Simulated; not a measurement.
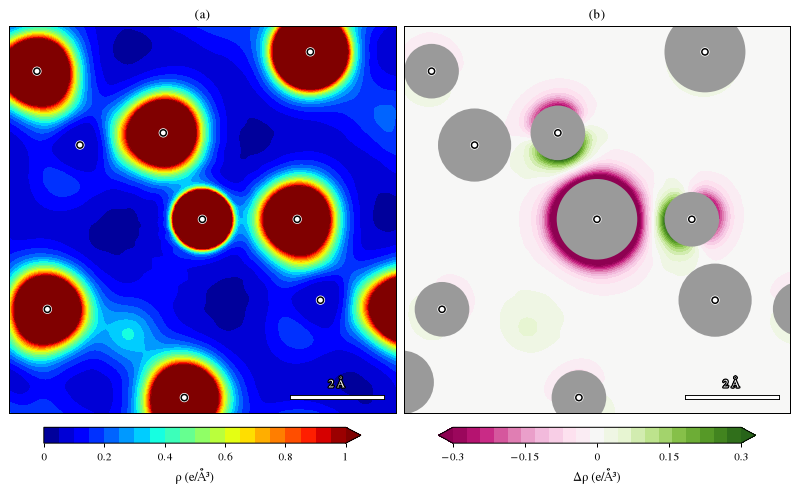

A point defect in Al2InN3, in a 48-site supercell (relaxed): (a) valence pseudo-density and (b) its difference from the perfect crystal, on a plane through the defect site (centre) and two of its neighbours; periodic copies of the defect may show near the edges. Circles mark nuclei; grey discs cover the cores in (b).

Host space group Cmc2_1; k mesh 2×2×2, Gaussian smearing of 0.05 eV; spin-polarised. The host cell comes from a database of computed structures, not from a measurement. Periodic copies of the defect are only 7.7 Å apart, so its states may overlap. The defect started at one place with small seeded moments; other sites and spin states weren't tried.

The calculation used DFT PBE, scalar-relativistic, plane waves, PAW.

### Which defect is it: interstitial Li, Mg on an indium site or an indium vacancy?

Mg on an indium site: the site holds an atom whose density differs from that of its host twins. Counted by group (filled d shells left out), the cell holds 1 valence electron fewer than the perfect one, and a moment of 0.3 μB.

Run times: 2.4 min (neutral defect) and 5.2 s (perfect supercell), on 4 threads of Intel(R) Xeon(R) 6975P-C (Granite Rapids), with other jobs on the host.
